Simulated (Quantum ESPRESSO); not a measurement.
# Energy of Ag along an even scaling of the cell

System: Ag (Fm-3m, 1 atom in the cell).
Method: Kohn-Sham DFT of a periodic cell, rev-vdW-DF2, PseudoDojo 0.4.1 SR PBE standard, no spin polarisation (Quantum ESPRESSO 7.5).

The 7 runs differ only in the geometry, by an even scaling of the cell at fixed fractional positions. The structure derives from an entry of the Crystallography Open Database.

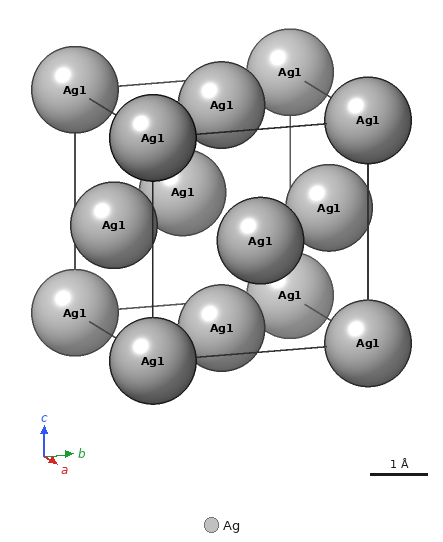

Figure 1. The structure of run 4 (spheres-only view of the cell 4 times as large as that of the calculation, set on its symmetry axes, seen slightly off an axis; atoms are numbered from 1 in the order of the input).

## Input of run 4
```
&CONTROL
  calculation = 'scf'
  prefix = 'pwscf'
  outdir = './tmp'
  pseudo_dir = './pseudo'
  tprnfor = .true.
  tstress = .true.
  disk_io = 'nowf'
/
&SYSTEM
  ibrav = 0
  nat = 1
  ntyp = 1
  ecutwfc = 82
  nbnd = 16
  input_dft = 'vdw-df2-b86r'
  occupations = 'smearing'
  smearing = 'fd'
  degauss = 0.00367493
/
&ELECTRONS
  conv_thr = 2d-10
  electron_maxstep = 120
  mixing_beta = 0.5
/
ATOMIC_SPECIES
Ag   107.8682 Ag.upf
CELL_PARAMETERS angstrom
   0.0000000000    2.0427500000    2.0427500000
   2.0427500000    0.0000000000    2.0427500000
   2.0427500000    2.0427500000    0.0000000000
ATOMIC_POSITIONS crystal
Ag     0.0000000000    0.0000000000    0.0000000000
K_POINTS automatic
11 11 11 0 0 0
```

Command:
```bash
OMP_NUM_THREADS=1 pw.x -in pw.in > pw.out
```

Lattice vectors (Å) and fractional positions of run 4:
```
   0.000000    2.042750    2.042750
   2.042750    0.000000    2.042750
   2.042750    2.042750    0.000000
Ag  0.000000  0.000000  0.000000
```

Run 3 differs from it as follows:
```diff
-   0.0000000000    2.0427500000    2.0427500000
-   2.0427500000    0.0000000000    2.0427500000
-   2.0427500000    2.0427500000    0.0000000000
+   0.0000000000    2.0290398554    2.0290398554
+   2.0290398554    0.0000000000    2.0290398554
+   2.0290398554    2.0290398554    0.0000000000
```

## Results, with one run withheld

```tsv
run	volume per atom (Å³)	free energy per atom, from the lowest run given (meV)	pressure (GPa)
1	16.025	30.27	8.87
2	16.366	14.31	5.79
3	16.707	?	?
4	17.048	0.00	0.77
5	17.389	0.15	−1.25
6	17.730	4.32	−3.00
7	18.071	11.86	−4.52
```

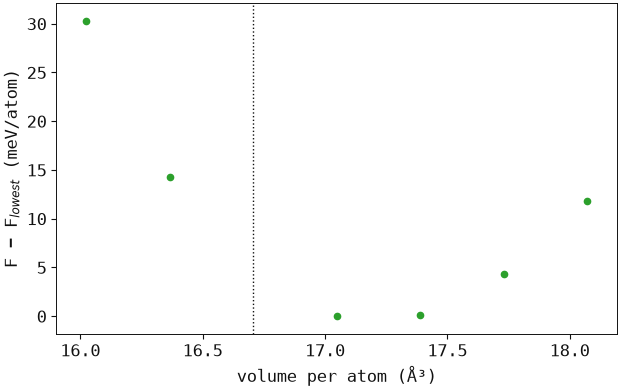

Figure 2. Free energy per atom of the runs given; the dotted line marks run 3.

What should run 3 give?

A cubic polynomial in V^(−2/3) (the Birch–Murnaghan form), fitted to the 6 runs given, misses them by at most 0.02 meV per atom. With x = V^(−2/3) − 0.15078 Å⁻², it reads F = −0.15924 + 808.34 x + 5.5806e+05 x² + 4.3781e+06 x³ (meV per atom). At run 3 it gives 4.48 meV per atom, and the run itself gives 4.48. The slope of the fit gives a pressure −dF/dV of 3.30 GPa there, and the run prints 3.10 GPa. The two needn't agree exactly: the fit is approximate, and the printed stress carries an error of its own. The fit has its minimum at 17.205 Å³ per atom, where V d²F/dV² gives 102 GPa: the bulk modulus at this level, since symmetry fixes the shape and the positions.

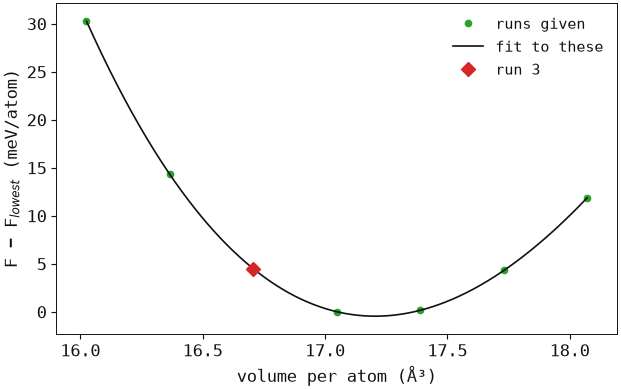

Figure 3. The fit and the withheld run.

## Some lines of the output (run 3)
```
[...]
     unit-cell volume          =     112.7453 (a.u.)^3
     number of k points=    56  Fermi-Dirac smearing, width (Ry)=  0.0037
     total energy              =    -309.91752253 Ry
     total energy              =    -309.94037304 Ry
     total energy              =    -309.94254396 Ry
     total energy              =    -309.94260615 Ry
     total energy              =    -309.94260145 Ry
     total energy              =    -309.94260365 Ry
     total energy              =    -309.94260366 Ry
     the Fermi energy is    18.0189 ev
!    total energy              =    -309.94260366 Ry
     The total energy is F=E-TS. E is the sum of the following terms:
     Computing stress (Cartesian axis) and pressure
          total   stress  (Ry/bohr**3)                   (kbar)     P=       31.04
```

Notes: Also noted for this run: potentials made for another functional. Points of doubt noted for this run: potentials made for another functional.

Run times: 7 timed runs behind this (rev-vdW-DF2 single point) needed 72 to 85 s of wall time each (median 73 s), on one thread of Arm Neoverse V1. The hosts were shared with other jobs, which can slow a run.
